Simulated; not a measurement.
```cif
data_structure
_symmetry_space_group_name_H-M 'P 1'
_symmetry_Int_Tables_number 1
_cell_length_a 3.2494
_cell_length_b 3.2494
_cell_length_c 31.2228
_cell_angle_alpha 90.001
_cell_angle_beta 89.999
_cell_angle_gamma 120.000
_cell_volume 285.50
loop_
_atom_site_label
_atom_site_type_symbol
_atom_site_fract_x
_atom_site_fract_y
_atom_site_fract_z
_atom_site_occupancy
Zn1 Zn 0.00000 0.00000 0.96823 1
Zn2 Zn 0.33333 0.66667 0.63489 1
Zn3 Zn 0.66667 0.33333 0.30156 1
Zn4 Zn 0.00002 0.99998 0.80156 1
Zn5 Zn 0.33335 0.66665 0.46823 1
Zn6 Zn 0.66668 0.33332 0.13489 1
Zn7 Zn 0.66669 0.33331 0.71823 1
Zn8 Zn 0.00002 0.99998 0.38489 1
Zn9 Zn 0.33336 0.66664 0.05156 1
Zn10 Zn 0.66667 0.33333 0.88489 1
Zn11 Zn 0.00001 0.99999 0.55156 1
Zn12 Zn 0.33334 0.66666 0.21823 1
O1 O 0.00003 0.99997 0.69858 1
O2 O 0.33336 0.66664 0.36524 1
O3 O 0.66669 0.33331 0.03191 1
O4 O 0.00001 0.99999 0.86524 1
O5 O 0.33334 0.66666 0.53191 1
O6 O 0.66668 0.33332 0.19858 1
O7 O 0.66669 0.33331 0.78191 1
O8 O 0.00002 0.99998 0.44858 1
O9 O 0.33335 0.66665 0.11524 1
O10 O 0.66667 0.33333 0.94858 1
O11 O 0.00000 0.00000 0.61524 1
O12 O 0.33334 0.66666 0.28191 1
```

Space group R3m; not relaxed (largest force 0.5 eV/Å); computed pressure about −2 GPa in this cell.

All numbers below come from DFT r2SCAN, scalar-relativistic, plane waves, PAW.

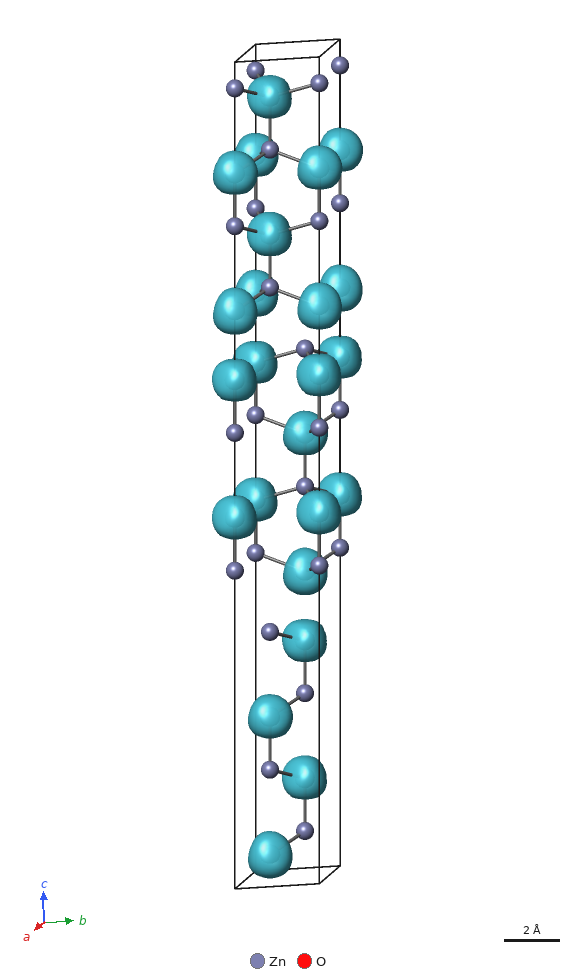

ZnO. Isosurface of the ELF at 0.7 (cyan), seen slightly off an axis. Only the valence region is drawn (cores and ρ < 0.01 e/Å³ removed). Sticks mark near contacts.

Core electrons are frozen (PAW), and the valence fields are smoothed inside the atomic spheres.

Identify the bonds, lone pairs and shells in this picture.

Answer. At this value the surface marks out twelve regions wrapped around O (the valence shell of each), counted in one cell of 24 atoms. Any copies at cell faces, edges or corners count once.

Values along the shortest contacts:
Zn–O (1.97 Å): the ELF peaks at about 0.80 in the valence shell of O, 0.6 Å from its nucleus, and is about 0.25 at the midpoint: no localised pair shows between them.

Does the calculation give a band gap?

Answer. It is gapped, with a Kohn–Sham gap of 0.71 eV on the k-point mesh (the band edges may lie off the mesh, which would make the gap smaller).

Timing: the r2SCAN single point behind this (8 atoms in its input) took 39 s of wall time on 2 threads of virtual AMD Turin (Zen 5), with a peak memory of 0.7 GiB. The command was `dft run input.yaml --threads 2 --pin off --max-ram 5120MiB --backend cpu --events-out ev --progress --plain --runs-dir out`. The host was shared, so the time is rough. The program was a development build.
